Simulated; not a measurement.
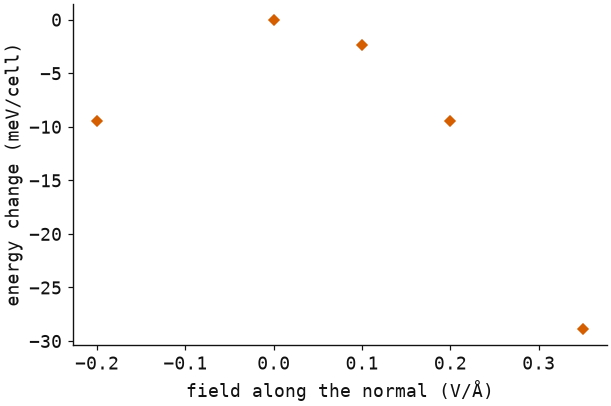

The picture above shows the energy change against field along the normal for GeSe (a slab or sheet, periodic in two directions).

The given structure:
```yaml
crystal:
  lattice:
    - [3.96270, 0.00000, 0.00000]
    - [0.00000, 4.23370, 0.00000]
    - [0.00000, 0.00000, 31.55813]
  atoms:
    - { symbol: Ge, position: [0.75000, 0.59897, 0.46161] }
    - { symbol: Se, position: [0.25000, 0.01740, 0.45880] }
    - { symbol: Se, position: [0.75000, 0.51740, 0.54120] }
    - { symbol: Ge, position: [0.25000, 0.09897, 0.53839] }
```

Calculation: a free-standing sheet in an external electric field along +c, atoms held, the sheet is isolated along c, plane waves with PAW datasets, Γ-centred k mesh. Level: PBE with D3(BJ), no spin polarisation.

```json
{"setting": "wave cutoff", "value": "420 eV"}
{"setting": "k mesh", "value": "8×6×1"}
{"setting": "occupations", "value": "Gaussian"}
{"setting": "smearing width", "value": "0.02 eV"}
{"setting": "cell kind", "value": "slab"}
{"setting": "boundary", "value": "isolated"}
```

> What polarisability and permanent dipole follow from the curve?

A parabola through the points at small field, E = −pF − αF²/2, gives a polarisability α of 0.47 e·Å²/V per cell and a dipole p of 0.000 e·Å, zero within the fit.

> How does the energy change depend on the field?

Among the computed points it is highest at 0.00 V/Å and falls on both sides, to −9.44 meV/cell at −0.20 V/Å and −28.92 meV/cell at 0.35 V/Å, as the field polarises the system.

Caveats: gap smaller between mesh points.

Run times: 4 timed runs behind this (PBE+D3(BJ) single point; inputs of 4 atoms) took 46 to 51 s of wall time each, on 2 threads of Intel Xeon Platinum 8259CL (Skylake/Cascade Lake). Launch command: `dft run input.yaml --threads 2 --pin off --max-ram 5120MiB --backend cpu --events-out ev --progress --plain --runs-dir out`. The hosts were shared with other jobs. The program was a development build.
